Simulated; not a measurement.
Input of the run:

```yaml
crystal:
  lattice:
    - [4.458485, 0.0, 0.0]
    - [0.0, 4.458485, 0.0]
    - [0.0, 0.0, 3.756109]
  atoms:
    - { symbol: La, position: [0.0, 0.5, 0.73851] }
    - { symbol: La, position: [0.5, 0.0, 0.26149] }
    - { symbol: "N", position: [0.0, 0.0, 0.0] }
    - { symbol: "N", position: [0.5, 0.5, 0.0] }
kpoints:
  mp_grid: { grid: [6, 6, 7] }
scf:
  occupations: { method: fermi_dirac, width: 0.05 }
hamiltonian:
  xc: pbesol
  pseudopotentials: { kind: all_electron, lapw: { basis_error: 0.002 } }
  hubbard:
    sites: [{ species: La, l: f, u_eff: 8 }]
    double_counting: fll
    projectors: ortho-atomic
output:
  forces: true
  stress: true
  eigenvalues: true
  dos: { projected: false, de: 0.1, e_range: [-20, 10] }
  hubbard: {}
```

System: LaN, space group P4/nmm (No. 129), 4 atoms in the cell.

PBEsol, La f U = 8 eV, all-electron LAPW, no spin polarisation, no spin-orbit coupling, 6×6×7 k mesh in the self-consistent step, Fermi-Dirac smearing of 0.05 eV.

What does the calculation give for the electronic structure?

There is a gap; over the k points computed it is 1.25 eV. Within the window shown, the tallest peak of the filled states lies 1.7 eV under the valence-band top, at about 8.4 states per eV and cell.

The density of states comes from the program's own step for it, whose mesh and broadening can differ from those of the self-consistent step. U is the effective U less J, on atomic orbitals that reach past the spheres. An odd mesh through Γ misses points on the zone boundary, where band edges often lie. Spin-orbit coupling is left out, which matters for La. The usual form of LaN is rocksalt.

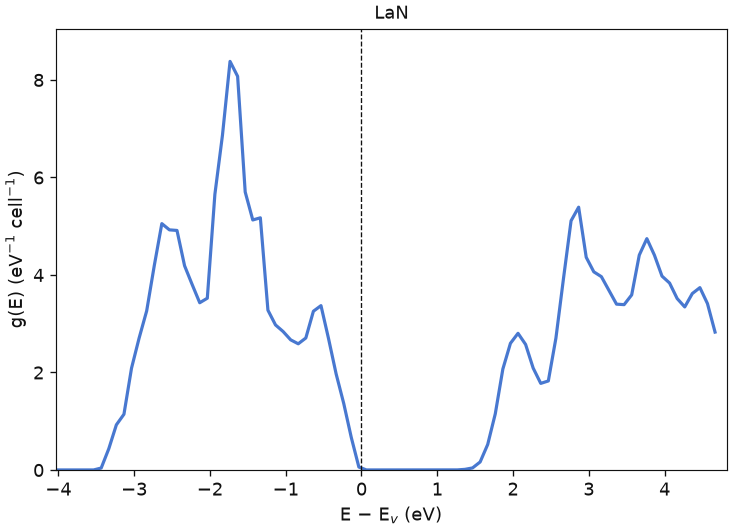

Density of states. Energies are counted from the top of the valence band.

Cost: the run behind this (4 atoms in its input) took 14 s of wall time on 4 threads of Intel Xeon Platinum 8259CL (Skylake/Cascade Lake). Launch command: `dft run input.yaml --threads 4 --pin off --max-ram 12288MiB --backend cpu --events-out ev --progress --plain --runs-dir out`. The host was shared, so the time is rough. The program was a development build.
